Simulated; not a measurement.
**Field-gradient calculation, with input and output: La₂O₃**

The run: field-gradient calculation of La₂O₃ (P1, 5 atoms in the cell). Method and program: DFT, PBE, PAW with the program's default frozen-core files, scalar-relativistic, no spin polarisation.

The structure derives from an entry of the Crystallography Open Database. It belongs to a series of runs on one base structure; here: equal xy, yz and zx shear strains of +2 %, PAW files. Figures and captions count atoms from 1; the log counts them from 0 in places.

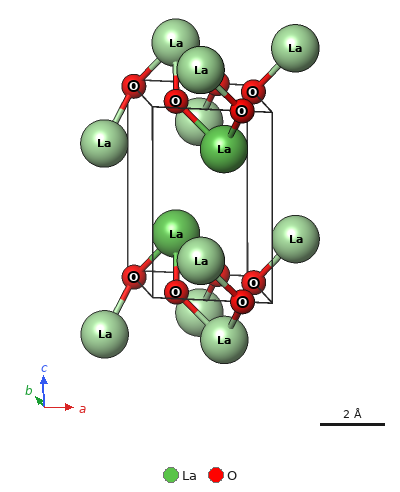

*The structure as given in the input (ball-and-stick view of the cell of the calculation, seen slightly off an axis; neighbours outside the cell are drawn fainter).*

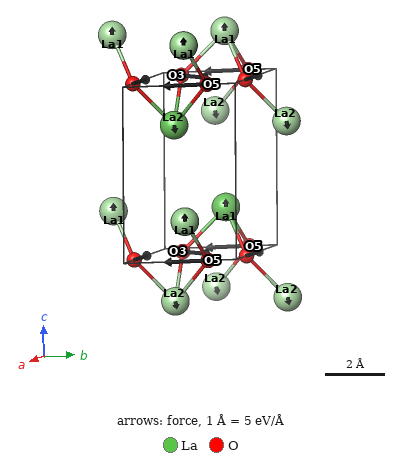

*Forces on the atoms as black arrows (ball-and-stick view of the cell of the calculation, seen slightly off an axis; neighbours outside the cell are drawn fainter; atoms are numbered from 1 in the order of the input).*

The largest act on O5 (7.83 eV/Å); O3 (7.82 eV/Å); O4 (7.62 eV/Å). The geometry is not a stationary point of this energy.

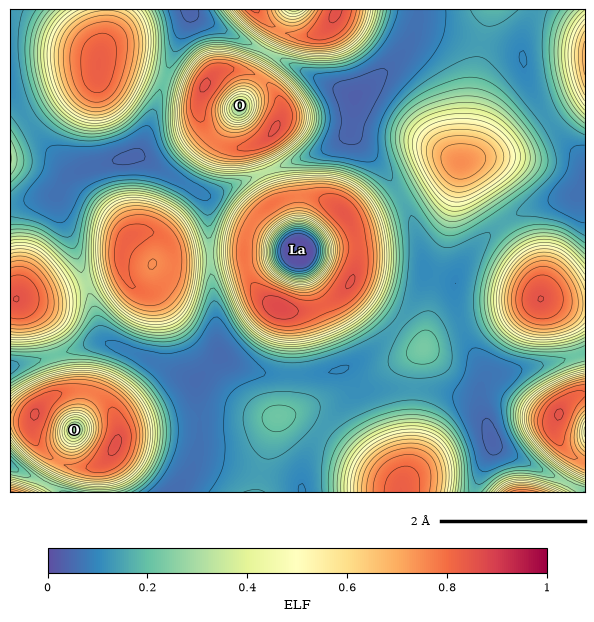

*Electron localisation function on the (111) plane of the conventional cell.*

La–O (2.16 Å): the ELF peaks at about 0.85 in the valence shell of O, 0.6 Å from its nucleus, and drops to about 0.35 between the two atoms. The strong features right at La lie inside the PAW spheres (semicore, d or f shells) and say nothing about bonding. The plotted fields are those of the smooth pseudo-waves, so they aren't physical inside the PAW spheres.

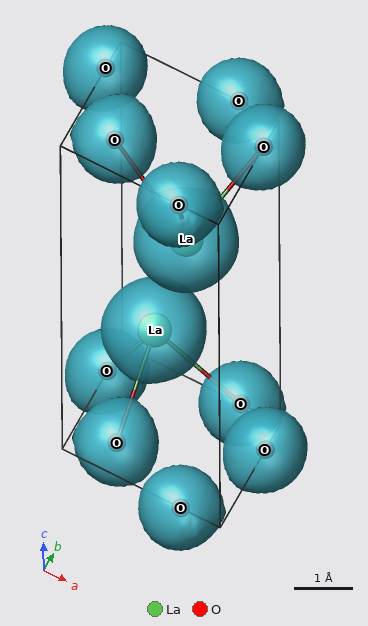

*Isosurface of the valence charge density (pseudo) at 1 e/Å³ (cyan), seen at an oblique angle. Sticks mark near contacts. The outline is the cell set on symmetry axes.*

At this value the density breaks into separate islands; it holds about 60 % of the electrons treated as valence (semicore included). It is pinched off along the La–O (2.12 Å) and La–O (2.18 Å) contacts. On the grid the lowest density along these lines, outside the cores, is 0.8 e/Å³ (La–O, 2.12 Å) and 0.71 e/Å³ (La–O, 2.18 Å).

These pictures come from the run below.

**The input**
```yaml
crystal:
  lattice:
    - [3.9300000706, 0.0393000007, 0.0393000007]
    - [-1.9309652363, 3.3838298976, 0.0143847986]
    - [0.0612, 0.0612, 6.12]
  atoms:
    - { symbol: La, position: [0.3333333333, 0.6666666667, 0.25] }
    - { symbol: La, position: [0.6666666667, 0.3333333333, 0.75] }
    - { symbol: O, position: [0.25, 0.25, 0.0] }
    - { symbol: O, position: [0.75, 0.0, 0.0] }
    - { symbol: O, position: [0.0, 0.75, 0.0] }
kpoints:
  mp_grid: { grid: [6, 6, 4] }
scf:
  occupations: { method: fermi_dirac, width: 0.02 }
hamiltonian:
  xc: pbe
  pseudopotentials: { kind: paw }
output:
  forces: true
  stress: true
  eigenvalues: true
  efg: { contact_densities: true }
  write_density: true
  write_potential: true
  elf: true
  volumetric_format: npy
```

Launch command:
```bash
dft run input.yaml --threads 2 --pin off --max-ram 6144MiB --backend cpu --events-out ev --progress --plain --runs-dir out
```

**The program's output**
```
La: output.efg is read without spin–orbit coupling, which moves field gradients at and beside such atoms by some per cent and up to a factor of two; PAW files take it under magnetization.noncollinear and magnetization.spin_orbit
Engine: dft, x86_64-unknown-linux-gnu
Pseudopotentials: kind: paw
Pseudopotential: La, paw, valence charge 11, recommended cutoff 420 eV (normal), La.paw
Pseudopotential: O, paw, valence charge 6, recommended cutoff 420 eV (normal), O.paw
Functional definition: PBE
  parameter kappa = 0.804
  parameter beta = 0.06672455060314922
  exchange = pbe_x(kappa = kappa, mu = beta*pi^2/3)
  correlation = pbe_c(beta = beta)
Crystal: 5 atoms, lattice volume = 81.835 Å³
Basis set: ecut = 420 eV, 1613 PW (Γ), exchange–correlation on 54×54×90 points (8 copies of the dense FFT grid, shifted against one another)
Bands: 25, of which v1, the nominal top of the filled ones, is band 20 counted from 1 (19 counted from 0)
Symmetry: 1 space group operations
Space group: P1 (ITA 1), of the structure as read, at distance tolerance 4.3e-5 Å
k-points: 76 of 144 (time reversal used)
Non-local potential: La, projectors of the file, l = 0: 3, l = 1: 2, l = 2: 2, l = 3: 3
Non-local potential: O, projectors of the file, l = 0: 2, l = 1: 2, l = 2: 1
PAW form: soft (Blöchl's): semilocal exchange-correlation on the pseudo side does not see the compensation charge
PAW one-centre angular grid: La, 590 points (default); XC on 64 Gauss nodes
PAW one-centre angular grid: O, 110 points (default); XC on 64 Gauss nodes
Initial density: superposition of atomic densities (neutral atoms: chi_scale 0, normalization atom), corrected by the library's trained network
Initial wavefunctions: pseudopotential atomic-orbital guess
Functional: x = pbe(κ = 0.804, μ = 0.2195149727645171), c = pbe(β = 0.06672455060314922)
SCF iter   1: F=—  HF=-14197.282665 eV  |F-HF|=—  |Δ(HF+E_count)|=         —  Δρ=3.31e-2  dr2=2.14e0  ethr=1.77e-3  ⟨swp⟩=6.8  Hψ=9845  notcnv=0
preconditioner: auto → Kerker (q_TF=auto, 2.421 Å⁻¹)  [metal: Δε(μ)=0.003 eV  Ē_g=12.252 eV  σ=0.020 eV  W_gap=0.04  n_scr=22 (ndim 8)  ℏωp=24.6 eV  f_vac=0.000  D(μ)=4.67/eV (n_scr^D=40)]
SCF iter   2: F=—  HF=-14197.171180 eV  |F-HF|=—  |Δ(HF+E_count)|=   1.11e-1  Δρ=5.95e-3  dr2=7.06e-2  ethr=1.77e-3  ⟨swp⟩=2.1  Hψ=2867  notcnv=0  defer=1
SCF iter   3: F=—  HF=-14197.166374 eV  |F-HF|=—  |Δ(HF+E_count)|=   4.81e-3  Δρ=3.43e-3  dr2=1.68e-2  ethr=1.76e-4  ⟨swp⟩=2.8  Hψ=2330  notcnv=0  defer=1
SCF iter   4: F=—  HF=-14197.164755 eV  |F-HF|=—  |Δ(HF+E_count)|=   1.62e-3  Δρ=7.22e-4  dr2=3.65e-4  ethr=4.20e-5  ⟨swp⟩=3.3  Hψ=3916  notcnv=0  defer=1
SCF iter   5: F=—  HF=-14197.164791 eV  |F-HF|=—  |Δ(HF+E_count)|=   3.67e-5  Δρ=2.85e-4  dr2=1.19e-4  ethr=9.12e-7  ⟨swp⟩=2.0  Hψ=2640  notcnv=0  defer=1
SCF iter   6: F=—  HF=-14197.164801 eV  |F-HF|=—  |Δ(HF+E_count)|=   1.00e-5  Δρ=1.04e-4  dr2=1.56e-5  ethr=2.97e-7  ⟨swp⟩=1.9  Hψ=2551  notcnv=0  defer=1
SCF iter   7: F=—  HF=-14197.164409 eV  |F-HF|=—  |Δ(HF+E_count)|=   3.92e-4  Δρ=3.48e-5  dr2=9.24e-7  ethr=3.89e-8  ⟨swp⟩=2.1  Hψ=2814  notcnv=0  defer=1
SCF iter   8: F=-14197.164409 eV  HF=-14197.164409 eV  |F-HF|=3.42e-8  |Δ(HF+E_count)|=   5.62e-9  Δρ=1.06e-5  dr2=8.53e-8  ethr=2.50e-10  ⟨swp⟩=11.2  Hψ=15553  notcnv=0
SCF 1 converged in 8 iterations: F = -14197.164409 eV  dr2 = 8.53e-8
  greatest PAW one-centre occupation: 0.973 electrons in one spin orbital (limit 2), on the La atom at site 0 (counted from 0), in its partial waves of l = 0
SCF converged after 8 iterations
Free energy (F): -14197.164409 eV
Harris-Foulkes:  -14197.164409 eV  (|F-HF|=3.42e-8)
Internal energy: -14197.157622 eV  (E = F + TS)
E sigma→0 (E₀):  -14197.161016 eV
Entropy (-TS):   -0.006786 eV (-1.357 meV/atom)
Fermi energy:    12.764226 eV
--- Per-component energies (eV) ---
  E_band       = -4.702331
  E_kinetic    = 937.365598
  E_local      = -2550.779703  (includes V_loc(G=0)·N_el)
  E_nonlocal   = 342.537620
  E_hartree    = 1044.898190
  E_xc         = -506.937365
  E_vxc        = -587.129384  (∫ρ·V_xc dr)
  E_paw        = -11309.710522  (= ΣΔE_a)
  E_vpaw       = -236.505440  (= ΣTr[D̂ρ^β])
  E_aug_tail   = 0.007197  (compensation charges beyond the density's cutoff)
  E_ewald      = -2154.538637
  E_smearing   = -0.006786  (= −TS)
  E_closure    = 0.000000  (closes the sum)
  Σ components = -14197.164409   (vs F -14197.164409, Δ=0.00e0)
--- Forces (eV/Å), atoms counted from 1 ---
  atom   1  La    -0.11736312    -0.04325428     1.43393919
  atom   2  La     0.04285544     0.26999474    -1.44853223
  atom   3  O      3.89687233     6.76991910     0.31194533
  atom   4  O     -7.61626415    -0.14623779    -0.19626324
  atom   5  O      3.79399017    -6.85017106    -0.10108466
  max |Σ_I F_I| component: 2.51e-4 eV/Å
--- Stress (GPa, compression-positive) ---
       53.478997       0.324294      -0.007811
        0.324296      52.809020      -0.549337
       -0.007811      -0.549337      18.670390
  P = ⅓ Tr σ = 41.6528 GPa (416.528 kbar)
--- PAW observables at the nuclei: V_zz in 10²¹ V/m², potentials from the cell's mean, atoms counted from 1 ---
  atom   1  La V_zz =   -19.205168   η = 0.0479   by run symmetry: allowed
            electrostatic potential = -9879.140306 V   contact ρ = 2247103.188675 e/Å³
  atom   2  La V_zz =   -19.195982   η = 0.0750   by run symmetry: allowed
            electrostatic potential = -9879.143186 V   contact ρ = 2247103.228258 e/Å³
  atom   3  O  V_zz =    +7.344047   η = 0.9447   by run symmetry: allowed
            electrostatic potential = -628.891572 V   contact ρ = 2164.087746 e/Å³
  atom   4  O  V_zz =    +8.226514   η = 0.8212   by run symmetry: allowed
            electrostatic potential = -628.806709 V   contact ρ = 2164.127931 e/Å³
  atom   5  O  V_zz =    +8.624886   η = 0.8684   by run symmetry: allowed
            electrostatic potential = -628.736767 V   contact ρ = 2164.150053 e/Å³
--- Band table (eV; the first three rows and the last of 76) ---
  k-point 0: bands = ["-19.6941", "-19.2976", "-10.7805", "-6.3771", "-6.0993", "-3.3728", "-3.3406", "-3.2462", "-2.9307", "-1.7602", "-1.6238", "5.2196", "5.7359", "5.7964", "5.8656", "8.3773", "8.4789", "10.5713", "11.4467", "13.5123", "13.5750", "13.7723", "14.4328", "14.6060", "15.1174"]
  k-point 1: bands = ["-19.6596", "-19.3374", "-10.7493", "-6.3774", "-6.0962", "-3.6432", "-3.3847", "-3.3047", "-2.5827", "-1.7833", "-1.6292", "5.3699", "5.7448", "5.7993", "5.8626", "8.3888", "8.5287", "10.2515", "11.9101", "12.8170", "13.5456", "13.7870", "14.4881", "14.7691", "14.9699"]
  k-point 2: bands = ["-19.6135", "-19.3888", "-10.7177", "-6.3774", "-6.0933", "-3.8616", "-3.3483", "-3.3346", "-2.4013", "-1.7683", "-1.6681", "5.6043", "5.7164", "5.7762", "5.8408", "8.4493", "8.5290", "10.0973", "12.0220", "12.4723", "13.5583", "13.8042", "14.6900", "14.8466", "14.8829"]
  k-point 75: bands = ["-19.3863", "-19.3419", "-10.6218", "-7.5487", "-6.8971", "-3.8380", "-3.6541", "-3.4716", "-2.9830", "-1.2567", "-0.7320", "4.8027", "6.1338", "6.2783", "7.0085", "8.9697", "9.5619", "11.2391", "11.3312", "12.2775", "12.6790", "13.3283", "13.8490", "15.0191", "15.5462"]
```

**File rho_z.tsv**
```
# z_ang	rho[e/angstrom^3]
# format = dft-planar-average/11
# lattice	3.930000071	0.039300001	0.039300001
# lattice	-1.930965236	3.383829898	0.014384799
# lattice	0.061200000	0.061200000	6.120000000
# sites	5
# site	57	0.037989866	2.284286599	1.552689866
# site	57	2.022244968	1.200043300	4.620994933
# site	8	0.499758709	0.855782475	0.013421200
# site	8	2.947500053	0.029475001	0.029475001
# site	8	-1.448223927	2.537872423	0.010788599
0.000000	1.514965e0
0.136014	1.436317e0
0.272027	1.211488e0
0.408041	9.106733e-1
0.544054	6.530416e-1
0.680068	5.024493e-1
0.816082	4.395908e-1
0.952095	4.250137e-1
1.088109	4.306652e-1
1.224122	4.415595e-1
1.360136	4.531511e-1
1.496150	4.605424e-1
1.632163	4.580785e-1
1.768177	4.429335e-1
1.904190	4.148909e-1
2.040204	3.729879e-1
2.176218	3.167674e-1
2.312231	2.521268e-1
2.448245	1.905366e-1
2.584258	1.421598e-1
2.720272	1.099654e-1
2.856286	9.167633e-2
2.992299	8.361844e-2
3.128313	8.362098e-2
3.264326	9.168358e-2
3.400340	1.099761e-1
3.536354	1.421714e-1
3.672367	1.905448e-1
3.808381	2.521266e-1
3.944394	3.167560e-1
4.080408	3.729686e-1
4.216422	4.148739e-1
4.352435	4.429302e-1
4.488449	4.580922e-1
4.624462	4.605627e-1
4.760476	4.531602e-1
4.896490	4.415454e-1
5.032503	4.306310e-1
5.168517	4.249745e-1
5.304530	4.395641e-1
5.440544	5.024466e-1
5.576558	6.530668e-1
5.712571	9.107246e-1
5.848585	1.211556e0
5.984598	1.436371e0
```

**Key numbers**

```csv
quantity,value
outcome,converged
space group (tolerance 0.01 Å),P1 (1)
electrons treated,40
free energy,−14197.1644 eV
Fermi energy,12.764 eV
pressure,41.65 GPa
field gradient V_zz (10²¹ V/m²),"La −19.21, La −19.20, O 7.34, O 8.23, O 8.62"
largest force (length of the vector),7.831 eV/Å
hardware,"2 threads of Intel Xeon (Sapphire Rapids), 64 GiB of memory available, shared host"
wall time,8.4 s (CPU time 15 s)
peak memory,0.52 GiB
```

Warnings of the run: the field gradients leave out spin–orbit coupling.
